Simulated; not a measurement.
## Phonon calculation, with input and output: Al₃Cu₂

Al₃Cu₂ (P-3m1, 5 atoms in the cell), computed with DFT PBEsol, scalar-relativistic, plane waves, PAW, no spin polarisation.

The structure derives from a Materials Project entry. It belongs to a series of runs on one base structure; here: phonons at volume × 0.98.

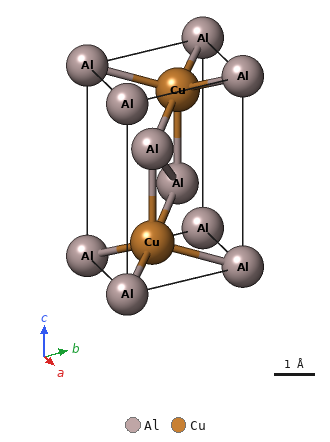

Figure 1. The structure as given in the input (ball-and-stick view of the cell of the calculation, seen slightly off an axis).

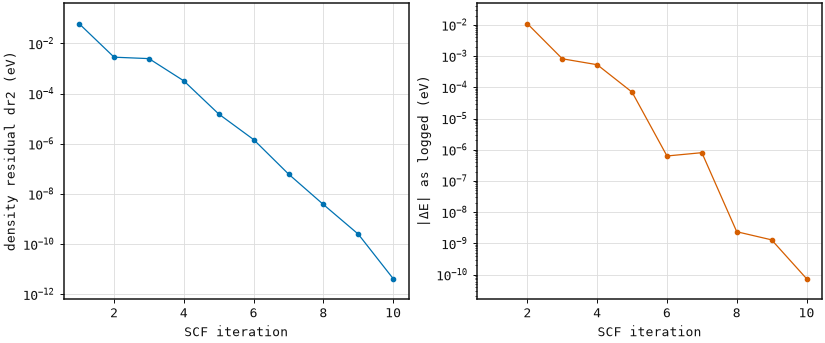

Figure 2. Convergence of the self-consistent field: density residual dr2 and size of the energy change against the SCF iteration. The residual falls at every step.

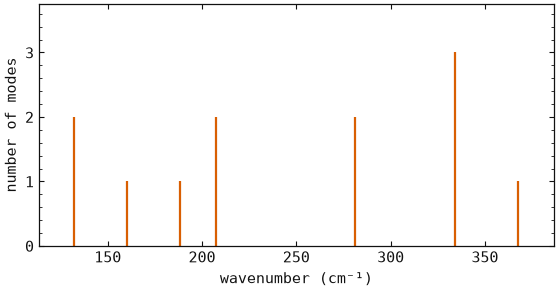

Figure 3. Optical phonons at the zone centre (no LO–TO term); neighbouring modes closer than 3 cm⁻¹ are counted in one stick. 12 modes from 132 to 368 cm⁻¹, none imaginary.

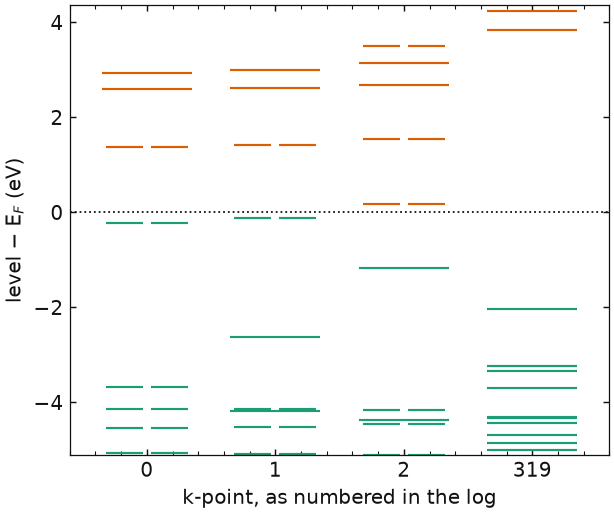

Figure 4. Kohn–Sham levels near the Fermi level (dotted) at the few k-points that the log prints; levels within 0.02 eV of each other stand side by side. The system is metallic on the full mesh.

These pictures come from the run below.

The input:
```yaml
crystal:
  lattice:
    - [4.073281317, 0.0, 0.0]
    - [-2.0366406585, 3.5275650973, 0.0]
    - [0.0, 0.0, 4.9527061332]
  atoms:
    - { symbol: Al, position: [0.0, 0.0, 0.0] }
    - { symbol: Al, position: [0.3333333333, 0.6666666667, 0.3520203999] }
    - { symbol: Al, position: [0.6666666667, 0.3333333333, 0.6479796001] }
    - { symbol: Cu, position: [0.3333333333, 0.6666666667, 0.8430923027] }
    - { symbol: Cu, position: [0.6666666667, 0.3333333333, 0.1569076973] }
basis:
  ecutwfc: 420
kpoints:
  mp_grid: { grid: [12, 12, 8] }
hamiltonian:
  xc: pbesol
scf:
  occupations: { method: fermi_dirac, width: 0.15 }
output:
  eigenvalues: true
phonons:
  method: dfpt
  eigenvectors: true
```

Command:
```bash
dft run input.yaml --threads 2 --pin off --max-ram 6144MiB --backend cpu --events-out ev --progress --plain --runs-dir out
```

What the program printed:
```
band count auto-derived: 30 (N_el = 47.0; filled up to band 24; 29 by the electrons, moments and atoms)
Engine: dft, x86_64-unknown-linux-gnu
Pseudopotentials: kind: paw
Pseudopotential: Al, paw, valence charge 3, recommended cutoff 420 eV (normal), Al.paw
Pseudopotential: Cu, paw, valence charge 19, recommended cutoff 420 eV (normal), Cu.paw
Functional definition: PBEsol
  exchange = pbesol_x
  correlation = pbesol_c
Crystal: 5 atoms, lattice volume = 71.164 Å³
Basis set: ecut = 420 eV, 1385 PW (Γ), exchange–correlation on 60×60×72 points (8 copies of the dense FFT grid, shifted against one another)
Bands: 30, of which v1, the nominal top of the filled ones, is band 24 counted from 1 (23 counted from 0)
Symmetry: 12 space group operations
k-points: 320 of 1152 (irreducible under 2 space group operations, time reversal used)
Non-local potential: Al, projectors of the file, l = 0: 2, l = 1: 2, l = 2: 1
Non-local potential: Cu, projectors of the file, l = 0: 3, l = 1: 2, l = 2: 3, l = 3: 1
PAW form: soft (Blöchl's): semilocal exchange-correlation on the pseudo side does not see the compensation charge
PAW frozen core: Al, regenerated for the run's functional, and the local potential with it (the file was generated under x = pbe(κ = 0.804, μ = 0.2195149727645171), c = pbe(β = 0.06672455060314922))
PAW frozen core: Cu, regenerated for the run's functional, and the local potential with it (the file was generated under x = pbe(κ = 0.804, μ = 0.2195149727645171), c = pbe(β = 0.06672455060314922))
PAW one-centre angular grid: Al, 110 points (default); XC on 64 Gauss nodes
PAW one-centre angular grid: Cu, 590 points (default); XC on 64 Gauss nodes
Initial density: superposition of atomic densities (neutral atoms: chi_scale 0, normalization atom), corrected by the library's trained network
Initial wavefunctions: pseudopotential atomic-orbital guess
Functional: x = pbesol(κ = 0.804, μ = 0.12345679012345678), c = pbesol(β = 0.046)
SCF iter   1: F=—  HF=-14752.087973 eV  |F-HF|=—  |Δ(HF+E_count)|=         —  Δρ=1.18e-2  dr2=6.12e-2  ethr=1.77e-3  ⟨swp⟩=6.6  Hψ=43500  notcnv=0
preconditioner: auto → Kerker (q_TF=auto, 2.546 Å⁻¹)  [metal: Δε(μ)=0.016 eV  Ē_g=8.140 eV  σ=0.150 eV  W_gap=0.03  n_scr=22 (ndim 8)  ℏωp=24.5 eV  f_vac=0.001  D(μ)=1.22/eV (n_scr^D=2)]
SCF iter   2: F=—  HF=-14752.077051 eV  |F-HF|=—  |Δ(HF+E_count)|=   1.09e-2  Δρ=1.54e-3  dr2=2.84e-3  ethr=1.30e-4  ⟨swp⟩=2.0  Hψ=16230  notcnv=0
SCF iter   3: F=—  HF=-14752.076230 eV  |F-HF|=—  |Δ(HF+E_count)|=   8.22e-4  Δρ=1.57e-3  dr2=2.49e-3  ethr=6.05e-6  ⟨swp⟩=2.1  Hψ=12769  notcnv=0
SCF iter   4: F=—  HF=-14752.075699 eV  |F-HF|=—  |Δ(HF+E_count)|=   5.31e-4  Δρ=4.09e-4  dr2=3.22e-4  ethr=5.31e-6  ⟨swp⟩=1.0  Hψ=9745  notcnv=0
SCF iter   5: F=—  HF=-14752.075629 eV  |F-HF|=—  |Δ(HF+E_count)|=   7.01e-5  Δρ=1.04e-4  dr2=1.54e-5  ethr=6.86e-7  ⟨swp⟩=1.8  Hψ=10946  notcnv=0
SCF iter   6: F=—  HF=-14752.075629 eV  |F-HF|=—  |Δ(HF+E_count)|=   6.33e-7  Δρ=3.95e-5  dr2=1.47e-6  ethr=3.28e-8  ⟨swp⟩=2.4  Hψ=14075  notcnv=0
SCF iter   7: F=—  HF=-14752.075630 eV  |F-HF|=—  |Δ(HF+E_count)|=   8.07e-7  Δρ=9.81e-6  dr2=6.23e-8  ethr=3.12e-9  ⟨swp⟩=2.0  Hψ=14414  notcnv=0
SCF iter   8: F=—  HF=-14752.075630 eV  |F-HF|=—  |Δ(HF+E_count)|=   2.37e-9  Δρ=2.16e-6  dr2=3.79e-9  ethr=1.33e-10  ⟨swp⟩=2.0  Hψ=14565  notcnv=0
SCF iter   9: F=—  HF=-14752.075630 eV  |F-HF|=—  |Δ(HF+E_count)|=   1.30e-9  Δρ=5.03e-7  dr2=2.49e-10  ethr=8.06e-12  ⟨swp⟩=2.0  Hψ=14603  notcnv=0
SCF iter  10: F=-14752.075630 eV  HF=-14752.075630 eV  |F-HF|=3.64e-12  |Δ(HF+E_count)|=  7.46e-11  Δρ=7.03e-8  dr2=4.20e-12  ethr=1.00e-12  ⟨swp⟩=4.0  Hψ=45388  notcnv=0
SCF 1 converged in 10 iterations: F = -14752.075630 eV  dr2 = 4.20e-12
  greatest PAW one-centre occupation: 1.000 electrons in one spin orbital (limit 2), on the Cu atom at site 4 (counted from 0), in its partial waves of l = 0
DFPT response loops at Γ: preconditioner auto → Kerker (q_TF=auto, 2.546 Å⁻¹) (partly filled bands, converged f_vac=0.000); β = 1.00, the filter's whole step (`scf.mixing.beta` (0.50) is not read by the response loops under this deck's `scf.mixing.preconditioner`; to damp them name `kerker` or `kerker_dos`, under which they read `scf.mixing.beta`, and type it under 1.00, their step now; both keys bind the ground state too); Broyden in place of MSR1
SCF converged after 10 iterations
Free energy (F): -14752.075630 eV
Harris-Foulkes:  -14752.075630 eV  (|F-HF|=3.64e-12)
Internal energy: -14751.983608 eV  (E = F + TS)
E sigma→0 (E₀):  -14752.029619 eV
Entropy (-TS):   -0.092022 eV (-18.404 meV/atom)
Fermi energy:    11.520018 eV
--- Per-component energies (eV) ---
  E_band       = -922.834699
  E_kinetic    = 673.467865
  E_local      = -11590.639490  (includes V_loc(G=0)·N_el)
  E_nonlocal   = 802.883265
  E_hartree    = 5204.004570
  E_xc         = -300.092372
  E_vxc        = -323.376939  (∫ρ·V_xc dr)
  E_paw        = -4607.878228  (= ΣΔE_a)
  E_vpaw       = -893.178874  (= ΣTr[D̂ρ^β])
  E_aug_tail   = 0.000481  (compensation charges beyond the density's cutoff)
  E_ewald      = -4934.199520
  E_core_change = 0.469821  (= ΣΔE_core)
  E_smearing   = -0.092022  (= −TS)
  E_closure    = -0.000000  (closes the sum)
  Σ components = -14752.075630   (vs F -14752.075630, Δ=0.00e0)
--- Band table (eV; the first three rows and the last of 320) ---
  k-point 0: bands = ["-102.5330", "-102.5314", "-60.0509", "-60.0444", "-60.0395", "-60.0395", "-60.0317", "-60.0317", "0.1001", "5.0022", "5.5298", "6.0816", "6.0816", "6.4459", "6.4459", "6.9862", "6.9862", "7.3736", "7.3736", "7.8463", "7.8490", "11.3037", "11.3037", "12.8882", "12.8882", "14.1165", "14.4630", "16.9353", "16.9353", "16.9415"]
  k-point 1: bands = ["-102.5330", "-102.5314", "-60.0509", "-60.0444", "-60.0395", "-60.0395", "-60.0317", "-60.0317", "0.1901", "4.4259", "5.7532", "6.0686", "6.0686", "6.4377", "6.4377", "7.0075", "7.0075", "7.3353", "7.3735", "7.3735", "8.8916", "11.4062", "11.4062", "12.9382", "12.9382", "14.1383", "14.5165", "16.0731", "16.0731", "16.7382"]
  k-point 2: bands = ["-102.5330", "-102.5314", "-60.0509", "-60.0445", "-60.0395", "-60.0395", "-60.0317", "-60.0317", "0.4533", "3.5068", "5.9216", "6.0396", "6.0396", "6.4166", "6.4166", "7.0639", "7.0639", "7.1487", "7.3672", "7.3672", "10.3509", "11.7073", "11.7073", "13.0697", "13.0697", "14.2005", "14.6647", "15.0166", "15.0166", "15.9409"]
  k-point 319: bands = ["-102.5324", "-102.5319", "-60.0500", "-60.0483", "-60.0404", "-60.0354", "-60.0330", "-60.0308", "3.2973", "4.1034", "5.1790", "5.5387", "5.9363", "6.2275", "6.5138", "6.6648", "6.8360", "7.0901", "7.1913", "7.2131", "7.8151", "8.1765", "8.2878", "9.4884", "15.3647", "15.7655", "16.1806", "16.2217", "16.9425", "17.3383"]
--- Phonons (Γ-DFPT): 6 representative perturbations + reference, on 320 of 1152 k-points (Σ response iterations 23) ---
  k mesh reduced under 2 symmetry operations, with k and −k counted as one. Each operation leaves every solved perturbation unchanged. A smaller set is not used because it would not reduce the number of displacements times k-points to solve
  ASR residual: 3.963e-4 → 0.000e0 eV/Å²; symmetrization residual: 7.412e-6 eV/Å²
  ASR residual per site (eV/Å²): 1.84e-5 3.36e-5 3.36e-5 3.96e-4 3.96e-4
  Γ frequencies (cm⁻¹): 0.00 0.00 0.00 132.30 132.30 160.40 188.52 207.34 207.34 281.36 281.36 334.27 334.27 334.62 367.77
  non-analytic LO–TO correction: not included (Born effective charges unavailable; polar crystals: no LO–TO splitting at Γ)
```

Key numbers:

| quantity | value |
| --- | --- |
| outcome | converged |
| space group (tolerance 0.01 Å) | P-3m1 (164) |
| electrons treated | 47 |
| free energy | −14752.0756 eV |
| Fermi energy | 11.520 eV |
| gap on the k-point mesh | none (metallic) |
| hardware | 2 threads of Intel Xeon (Sapphire Rapids), 32 GiB of memory available, shared host |
| wall time | 3.1 min (CPU time 5.9 min) |
| peak memory | 2.3 GiB |

Notes:

Results are sensitive to the k-point mesh.
